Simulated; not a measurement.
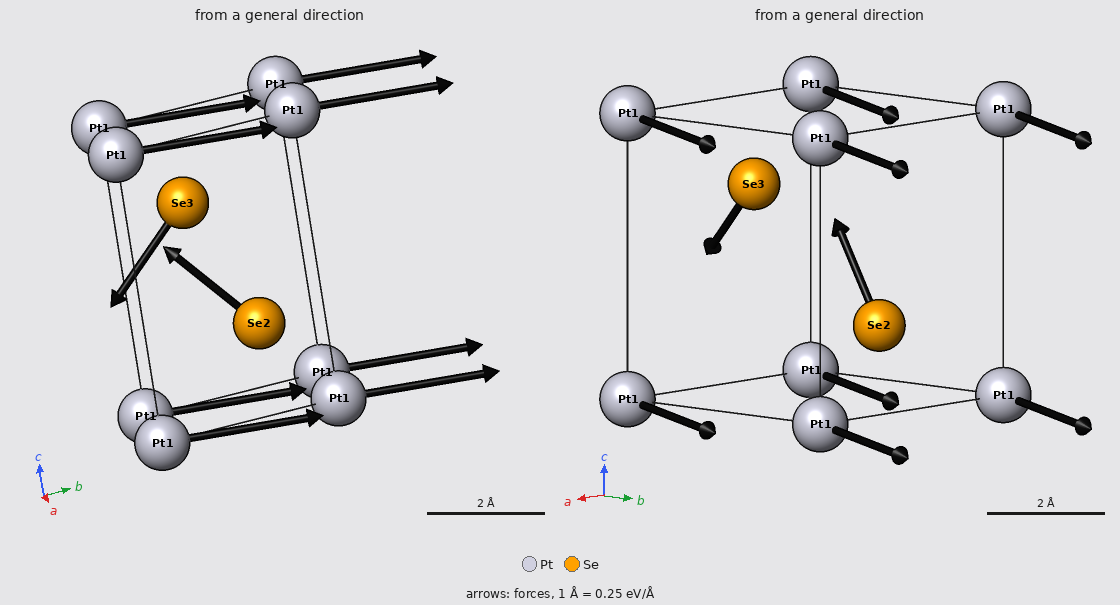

View from two general directions, drawn as a spheres-only model. Thin lines show the simulation cell, with boundary atoms drawn in all their periodic places. The arrows are the computed forces on the atoms.

System: PtSe2. Results below were computed with DFT PBEsol, scalar-relativistic, plane waves, PAW; the settings were a cutoff energy of 420 eV, a 12×12×10 grid in reciprocal space, Gaussian smearing of 0.15 eV, no spin polarisation.

### Are the atoms in equilibrium?

No. The atoms still feel forces of up to about 0.59 eV/Å, far above a usual threshold of 0.01 to 0.03 eV/Å.

### Which atom feels the largest force?

Pt1, about 0.59 eV/Å.

### How large is the mean force on each element?

Mean magnitudes: about Pt 0.59 eV/Å, Se 0.44 eV/Å.

The cell started as a structure as deposited in the Crystallography Open Database. The cell was then strained or its atoms displaced on purpose. It went into a calculation with the program.

Run time: the PBEsol single point behind this (3 atoms in its input) took 25 s (wall time) on one thread of Intel Xeon 6975P-C (Granite Rapids), with a peak memory of 0.77 GiB. The host was shared with other jobs. The program was a development build.
